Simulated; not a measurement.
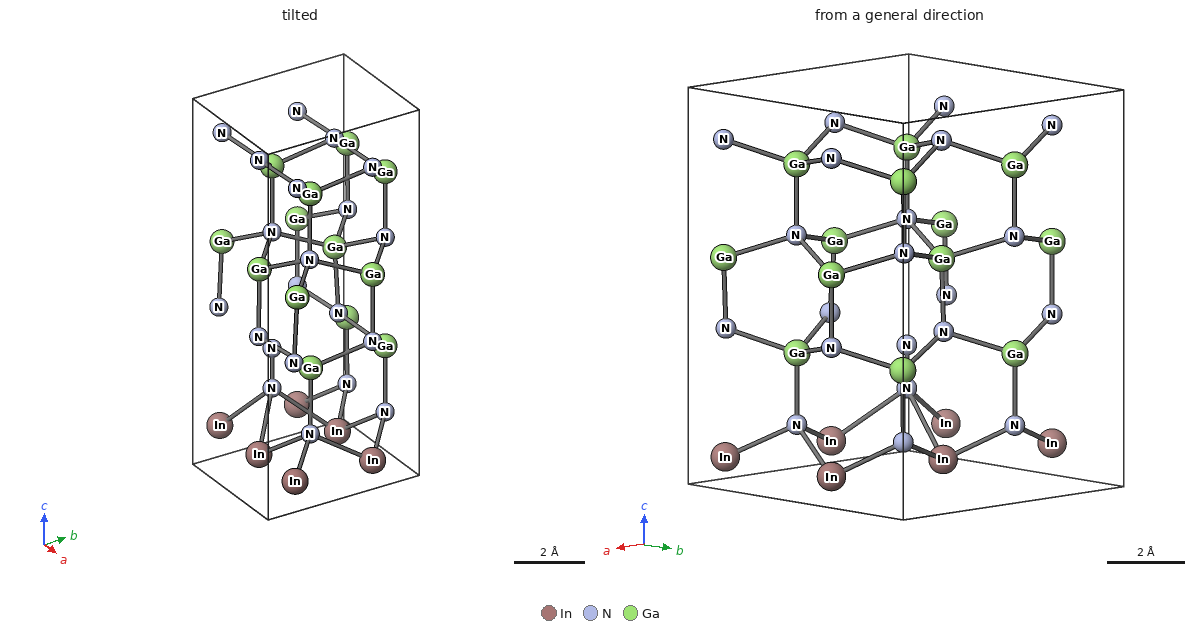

Shown here is a ball-and-stick view of the crystal, taken slightly off an axis and from a general direction. The parallelepiped is the supercell. The host is InGa3N4, in a cell of 32 sites, and the cell carries a charge of +2.

Question: Identify the point defect.

Answer: Nitrogen on a gallium site (an antisite). It is bonded to one N at about 1.2 Å.

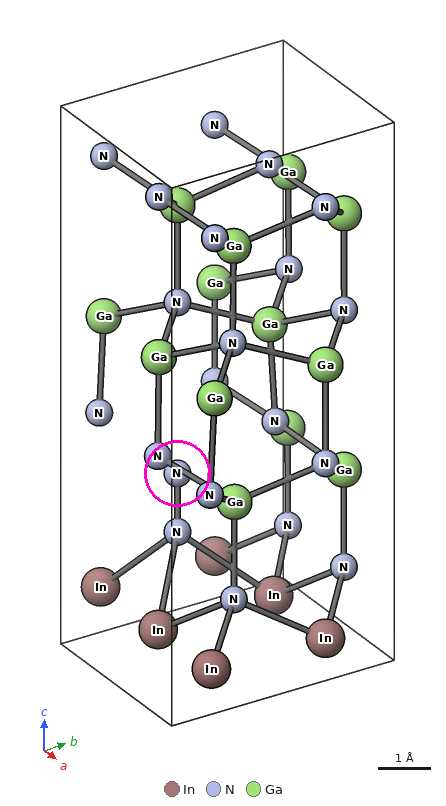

The same cell with a ring at the defect's site.

The atoms were relaxed in the host's cell with DFT PBE, scalar-relativistic, plane waves, PAW.

Timing: the PBE relaxation behind this (32 atoms in its input) took 35 s on 4 threads of Intel Xeon 6975P-C (Granite Rapids), with a peak memory of 1.6 GiB. The machine was shared, so the time is rough. The program was a development build.
